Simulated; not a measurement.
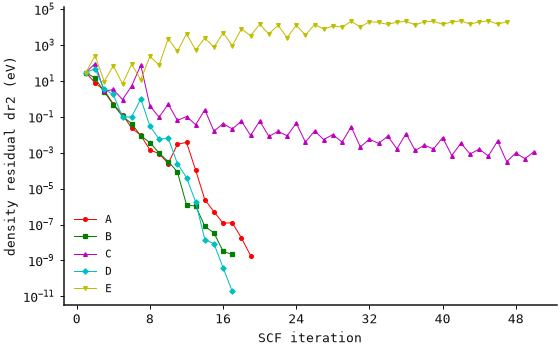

The same cell was run with different SCF settings; each curve is one run.
System: V2O5 (Pmmn, 14 atoms in the cell).
Method: DFT, PBE, PAW, plane waves, scalar-relativistic; cutoff 420 eV, 6×2×5 k-mesh, Fermi–Dirac smearing of 0.05 eV, collinear spins.
Iteration limit: 50.

A: MSR1 mixing, preconditioner resta
B: Broyden, beta 0.4, magnetisation mixing 0.4
C: Anderson, beta 0.5, history 2, no preconditioner
D: Broyden, beta 0.7, preconditioner ldos
E: Anderson, beta 1.0, history 2, no preconditioner

### Which runs converged, and in how many iterations?

Run B converged in 17 iterations. Run D converged in 17 iterations. Run A converged in 19 iterations. Run C stopped unconverged after 50 (an uneven descent, unfinished). Run E was cut off by the time limit at iteration 47 (divergence).

The converged runs agree in energy within 1 meV per atom.

Run times: 5 timed runs behind this (inputs of 14 atoms; 2 unconverged or failed) lasted 49 s to 12 min of wall time each (median 83 s), on 2 threads of Intel Xeon Platinum 8259CL (Skylake/Cascade Lake). The hosts were shared, so the times are rough. The program was a development build.
